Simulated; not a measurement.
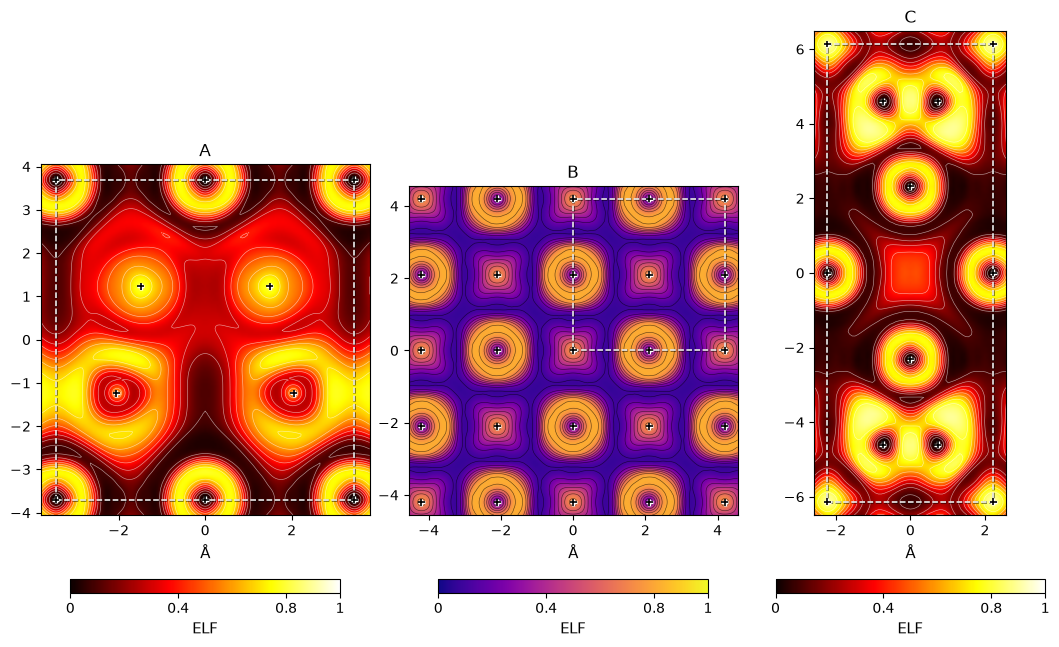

The electron localisation function of 3 systems, each on a plane through atoms (crosses mark nuclei in the plane).

Theory: DFT, PAW plane waves, PBE.

System 1: Sc3FeC4, the (100) plane of the conventional cell. Space group Immm; not relaxed (largest force 0.5 eV/Å); computed pressure about −9 GPa in this cell; computed without spin polarisation.

```cif
data_structure
_symmetry_space_group_name_H-M 'P 1'
_symmetry_Int_Tables_number 1
_cell_length_a 3.4192
_cell_length_b 4.4472
_cell_length_c 12.2764
_cell_angle_alpha 90.000
_cell_angle_beta 90.000
_cell_angle_gamma 90.000
_cell_volume 186.67
loop_
_atom_site_label
_atom_site_type_symbol
_atom_site_fract_x
_atom_site_fract_y
_atom_site_fract_z
_atom_site_occupancy
Fe1 Fe 0.50000 0.00000 0.00000 1
Fe2 Fe 0.00000 0.50000 0.50000 1
Sc1 Sc 0.00000 0.50000 0.00000 1
Sc2 Sc 0.50000 0.00000 0.50000 1
Sc3 Sc 0.00000 0.00000 0.81111 1
Sc4 Sc 0.50000 0.50000 0.31111 1
Sc5 Sc 0.00000 0.00000 0.18889 1
Sc6 Sc 0.50000 0.50000 0.68889 1
C1 C 0.50000 0.33460 0.12520 1
C2 C 0.00000 0.83460 0.62520 1
C3 C 0.00000 0.16540 0.62520 1
C4 C 0.50000 0.66540 0.12520 1
C5 C 0.00000 0.16540 0.37480 1
C6 C 0.50000 0.66540 0.87480 1
C7 C 0.00000 0.83460 0.37480 1
C8 C 0.50000 0.33460 0.87480 1
```

System 2: NiO, the (100) plane of the conventional cell. Space group Fm-3m; built by placing these elements on a known structure type; spin-polarised.

System 3: ScSiAu, the (110) plane of the conventional cell. Space group P-6m2.

```xyz
6
Lattice="4.2727 0.0000 0.0000 -2.1364 3.7003 0.0000 0.0000 0.0000 6.9011" Properties=species:S:1:pos:R:3 pbc="T T T"
Sc    0.0000    0.0000    3.4505
Au    2.1364    1.2334    1.4893
Au    2.1364    1.2334    5.4118
Sc    0.0000    0.0000    0.0000
Si    0.0000    2.4669    2.0496
Si    0.0000    2.4669    4.8515
```

Q: Which map belongs to which system?

A: Panel A is system 3, ScSiAu: the plane holds Sc, Au and Si. Si–Au (2.53 Å): the ELF peaks at about 0.75 in the valence shell of Si, 0.9 Å from its nucleus, and drops to about 0.30 between the two atoms. Panel B is system 2, NiO: the plane holds Ni and O. Ni–O (2.10 Å): the ELF peaks at about 0.80 in the valence shell of O, 0.6 Å from its nucleus, and is about 0.15 at the midpoint (no localised pair shows between them). Panel C is system 1, Sc3FeC4: the plane holds Fe, Sc and C. C–C (1.47 Å): the ELF peaks at about 0.85 between the atoms.

Timing: 3 timed runs behind this (inputs of 2 to 8 atoms) took 15 to 90 s of wall time each, on one thread of Arm Neoverse V1. Launch command: `dft run input.yaml --threads 1 --pin off --max-ram 2560MiB --backend cpu --events-out ev --progress --plain --runs-dir out`. The hosts were shared, so the times are rough. The program was a development build.
